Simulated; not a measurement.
# Single-point calculation of Ta12BH3N12 (part 2 of 2)

Ta12BH3N12 (slab, 28 atoms in the cell); DFT PBE+D3(BJ), scalar-relativistic, plane waves, PAW, no spin polarisation; cutoff 420 eV, 3×3×1 k-mesh, Gaussian smearing of 0.1 eV. The structure derives from an entry of the Crystallography Open Database. It belongs to a series of runs on one base structure; here: the whole at its places in the relaxed adsorbed structure.

## Output, continued
```
  k-point 0: bands = ["-66.3158", "-66.1525", "-66.1455", "-65.9683", "-65.9444", "-65.9127", "-65.8895", "-65.8429", "-65.8215", "-65.7865", "-65.7738", "-65.7396", "-33.3356", "-33.3230", "-33.1227", "-33.0774", "-33.0616", "-33.0549", "-32.9875", "-32.9689", "-32.9103", "-32.8424", "-32.7617", "-32.7012", "-32.6842", "-32.6488", "-32.6126", "-32.5684", "-32.5436", "-32.5313", "-32.4798", "-32.4451", "-32.4069", "-32.3690", "-32.3207", "-32.3054", "-32.2647", "-32.2478", "-32.2386", "-32.2088", "-32.1948", "-32.1612", "-32.1348", "-32.1105", "-31.9308", "-31.8895", "-31.8649", "-31.8057", "-14.8663", "-13.8093", "-13.5189", "-13.2646", "-13.1471", "-13.1312", "-12.8915", "-12.8128", "-11.8242", "-11.0138", "-10.4811", "-10.4198", "-7.5922", "-6.3924", "-5.7541", "-5.4059", "-5.3219", "-5.0995", "-4.8293", "-4.6471", "-4.5587", "-4.3437", "-3.9945", "-3.6005", "-3.3714", "-3.3565", "-3.1161", "-2.9454", "-2.8692", "-2.8331", "-2.6469", "-2.5134", "-2.3232", "-2.2345", "-2.0655", "-1.9641", "-1.8797", "-1.8139", "-1.7324", "-1.4405", "-1.2880", "-1.1639", "-1.1471", "-1.1050", "-1.0145", "-0.8270", "-0.6914", "-0.4725", "-0.4041", "-0.2198", "0.1548", "0.2504", "0.5720", "0.9898", "1.0075", "1.0561", "1.1628", "1.2930", "1.4163", "1.5710", "1.6311", "2.0578", "2.1813", "2.5016", "3.0942", "3.3638", "3.6286", "3.7581", "4.4706", "4.6196", "4.7174", "4.8365", "5.1752", "5.3253", "5.4025", "5.4178", "5.5425", "5.6063", "5.6539", "5.6936", "5.8617", "5.8890", "5.9710", "5.9983", "6.1197", "6.1557", "6.3530", "6.4480", "6.5049", "6.5689", "6.6391"]
  k-point 1: bands = ["-66.3140", "-66.1510", "-66.1473", "-65.9647", "-65.9453", "-65.9078", "-65.8945", "-65.8471", "-65.8129", "-65.7953", "-65.7654", "-65.7481", "-33.3139", "-33.1664", "-33.1157", "-33.0497", "-33.0002", "-32.9881", "-32.9227", "-32.8980", "-32.8301", "-32.7739", "-32.7398", "-32.7337", "-32.7120", "-32.6772", "-32.6492", "-32.6062", "-32.5608", "-32.5166", "-32.4754", "-32.4612", "-32.4221", "-32.3924", "-32.3485", "-32.3105", "-32.2806", "-32.2719", "-32.2548", "-32.2259", "-32.2082", "-32.1796", "-32.1672", "-32.1452", "-32.0544", "-31.9580", "-31.9144", "-31.8815", "-14.5087", "-13.7246", "-13.5452", "-13.4185", "-13.2376", "-13.0535", "-13.0325", "-12.8857", "-11.4974", "-10.8497", "-10.8309", "-10.5515", "-7.6856", "-5.8743", "-5.1510", "-5.1269", "-5.0607", "-5.0240", "-4.9124", "-4.8764", "-4.5136", "-4.5010", "-3.8777", "-3.7982", "-3.4886", "-3.2144", "-3.0546", "-3.0267", "-2.8301", "-2.7020", "-2.6858", "-2.3926", "-2.3090", "-2.2100", "-2.1312", "-2.0372", "-1.9600", "-1.8902", "-1.8820", "-1.7238", "-1.5925", "-1.2478", "-0.9686", "-0.9378", "-0.7650", "-0.6087", "-0.4622", "-0.4073", "-0.1205", "0.0010", "0.3599", "0.5682", "0.6951", "0.7360", "0.8873", "0.9040", "1.1019", "1.1886", "1.5199", "1.6238", "1.6677", "1.7815", "1.8122", "2.4418", "2.9217", "3.2275", "3.8127", "3.8926", "4.0751", "4.1384", "4.3496", "4.4467", "4.5668", "4.7173", "4.8666", "5.0144", "5.1387", "5.2803", "5.3504", "5.4007", "5.5887", "5.6486", "5.7413", "6.0542", "6.1081", "6.2160", "6.2626", "6.4330", "6.5069", "6.5572", "6.6113"]
  k-point 2: bands = ["-66.3131", "-66.1553", "-66.1433", "-65.9623", "-65.9433", "-65.9186", "-65.8828", "-65.8531", "-65.8097", "-65.7858", "-65.7749", "-65.7513", "-33.3062", "-33.1435", "-33.0875", "-33.0315", "-32.9866", "-32.9467", "-32.9121", "-32.8817", "-32.8552", "-32.7765", "-32.6997", "-32.6737", "-32.6508", "-32.6015", "-32.5894", "-32.5743", "-32.5638", "-32.5237", "-32.4912", "-32.4619", "-32.4593", "-32.4077", "-32.3850", "-32.3731", "-32.3455", "-32.3386", "-32.2996", "-32.2658", "-32.2242", "-32.1778", "-32.1604", "-32.1476", "-32.1321", "-32.0695", "-31.8688", "-31.8268", "-14.4267", "-13.5992", "-13.5389", "-13.4004", "-13.1968", "-13.1561", "-13.0405", "-12.9173", "-11.5261", "-10.8626", "-10.8496", "-10.5910", "-7.6975", "-5.4814", "-5.3703", "-5.1929", "-5.1324", "-5.0848", "-5.0505", "-4.8603", "-4.1018", "-3.8215", "-3.7282", "-3.6402", "-3.5318", "-3.4152", "-3.1267", "-3.0528", "-2.9388", "-2.7974", "-2.7534", "-2.6676", "-2.6102", "-2.4877", "-2.4361", "-2.0993", "-1.9165", "-1.8025", "-1.7427", "-1.6573", "-1.5911", "-1.4923", "-1.4117", "-1.2710", "-1.1503", "-0.4538", "-0.2000", "-0.1874", "0.0228", "0.4007", "0.4591", "0.5110", "0.5405", "0.7226", "1.0211", "1.0610", "1.1519", "1.3796", "1.6440", "1.7371", "1.8371", "1.9326", "2.0136", "2.6822", "3.0551", "3.1247", "3.2688", "3.8515", "3.9523", "4.1668", "4.3780", "4.5839", "4.7470", "4.9119", "5.0121", "5.0384", "5.0887", "5.2771", "5.4069", "5.4357", "5.4931", "5.8313", "5.8978", "6.0527", "6.1604", "6.2060", "6.3261", "6.3708", "6.4645", "6.5086", "6.5787"]
  k-point 4: bands = ["-66.3113", "-66.1537", "-66.1452", "-65.9604", "-65.9431", "-65.9104", "-65.8909", "-65.8568", "-65.8012", "-65.7836", "-65.7773", "-65.7599", "-33.1476", "-33.1258", "-32.9724", "-32.9600", "-32.9208", "-32.8697", "-32.8555", "-32.8452", "-32.8051", "-32.7848", "-32.7385", "-32.6978", "-32.6771", "-32.6375", "-32.6197", "-32.5799", "-32.5386", "-32.5055", "-32.4887", "-32.4851", "-32.4637", "-32.4338", "-32.4044", "-32.3900", "-32.3726", "-32.3367", "-32.3267", "-32.2697", "-32.2467", "-32.2285", "-32.1995", "-32.1712", "-32.1295", "-32.0890", "-32.0295", "-31.9822", "-14.1536", "-13.5954", "-13.5068", "-13.4116", "-13.2862", "-13.1357", "-13.0599", "-13.0372", "-11.2849", "-10.8329", "-10.8207", "-10.8187", "-7.6493", "-5.0939", "-4.9331", "-4.8302", "-4.7782", "-4.7605", "-4.6679", "-4.5840", "-4.2333", "-4.0257", "-3.7847", "-3.5823", "-3.4615", "-3.3561", "-3.2421", "-3.1413", "-3.0967", "-3.0802", "-2.9669", "-2.7483", "-2.5832", "-2.5419", "-2.4921", "-2.4400", "-2.3091", "-2.1673", "-1.9418", "-1.6653", "-1.6401", "-1.3163", "-1.2804", "-0.8404", "-0.8293", "-0.7091", "-0.3805", "-0.2692", "-0.2349", "0.2973", "0.4813", "0.5472", "0.7595", "0.8217", "0.8496", "0.9252", "1.0474", "1.2161", "1.4357", "1.6992", "1.7803", "1.8569", "1.9205", "2.2282", "2.5316", "3.2980", "3.7086", "3.9676", "4.1261", "4.2268", "4.3466", "4.5036", "4.6813", "4.8158", "4.9423", "5.0608", "5.1573", "5.3338", "5.3892", "5.4886", "5.5430", "5.6524", "5.7946", "5.8763", "5.9456", "6.1703", "6.2164", "6.3288", "6.3908", "6.4433", "6.4973"]
```

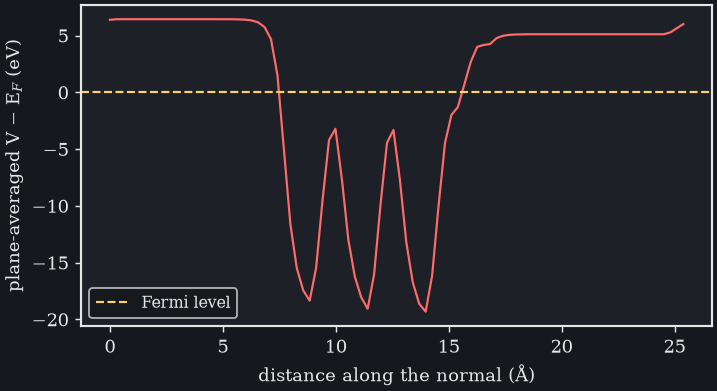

**Figure 1.** Plane average of the electrostatic potential energy of an electron across the cell, from the Fermi level. The vacuum level lies 5.12 eV above the Fermi level on the upper side and 6.44 eV on the lower.

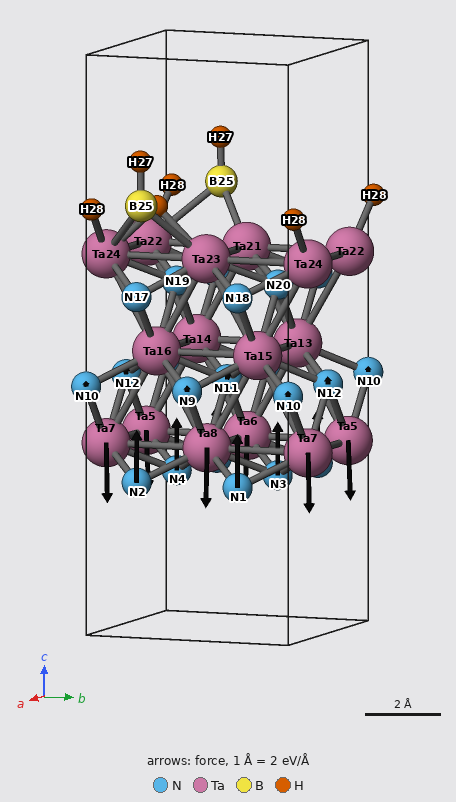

**Figure 2.** Forces on the atoms as black arrows (ball-and-stick view of the cell of the calculation, with the vacuum cut short, seen slightly off an axis; atoms are numbered from 1 in the order of the input); the smallest are left out. The largest act on Ta7, Ta8 (3.29 eV/Å); Ta6 (3.28 eV/Å); Ta5 (3.27 eV/Å); N1 (2.92 eV/Å), among others. The geometry is not a stationary point of this energy.

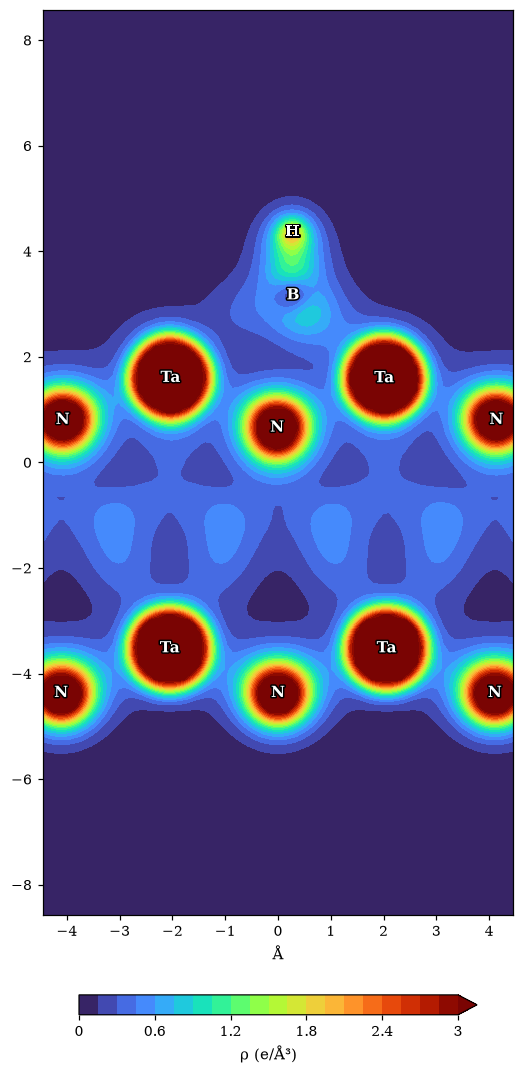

**Figure 3.** Valence charge density (pseudo) on the (11̄0) plane of the calculation cell, a cut from vacuum to vacuum. Atoms in the plane: N, Ta, B and H. B–H (1.20 Å): ρ at the midpoint is about 1.2 e/Å³. Ta–N (2.19 Å): the density is about 0.6 e/Å³ at the midpoint. Ta–B (2.33 Å): the density is about 0.53 e/Å³ at the midpoint. Ta–N (2.22 Å): ρ is about 0.59 e/Å³ halfway. The density dies away to nearly zero in the vacuum. In a PAW calculation such maps are meaningful between the atoms, not at the nuclei.

Cost: the PBE+D3(BJ) single point behind this (28 atoms in its input) took 28 s of wall time on 4 threads of AMD EPYC 7R43 (Zen 3), with a peak memory of 2.4 GiB. Command: `dft run input.yaml --threads 4 --pin off --max-ram 10240MiB --backend cpu --events-out ev --progress --plain --runs-dir out`. The host was shared, so the time is rough. The program was a development build.
